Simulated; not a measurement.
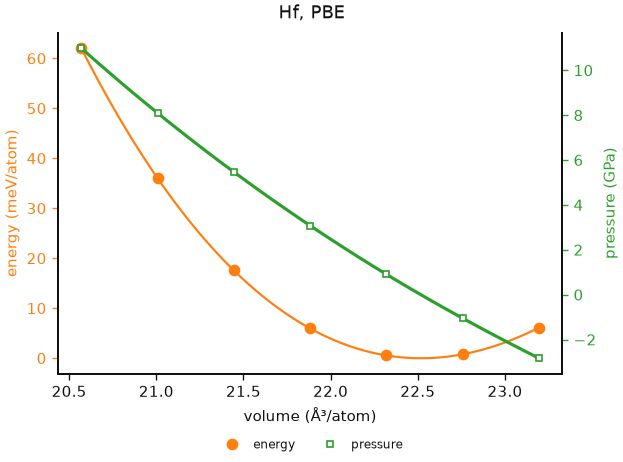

The plot gives the computed energy and pressure against volume for Hf, space group Fm-3m (No. 225).

Cell as given: a = 3.140 Å, b = 3.140 Å, c = 3.140 Å, α = 60.00°, β = 60.00°, γ = 60.00°; 1 atom.

Method: all-electron LAPW DFT, no spin polarisation; energies at scaled volumes of the given cell, shape and fractions fixed, counted from the fit's minimum, third-order Birch-Murnaghan fit. Level: PBE.

- k mesh: 10×10×10
- occupations: Fermi–Dirac
- smearing width: 0.05 eV
- potentials: all electron LAPW, scalar relativistic
- program settings: basis error eV/atom 0.0005

Give the values behind the plot as a table.

```csv
volume (Å³/atom),energy (meV/atom),pressure (GPa)
20.57,62.06,10.99
21.01,36.05,8.10
21.44,17.58,5.47
21.88,5.96,3.08
22.32,0.56,0.91
22.76,0.79,-1.05
23.20,6.13,-2.83
```

The PBE equation of state behind this took 56 s (wall time) on one thread of Intel Xeon Platinum 8488C (Sapphire Rapids). The host was shared with other jobs. The program was a development build.
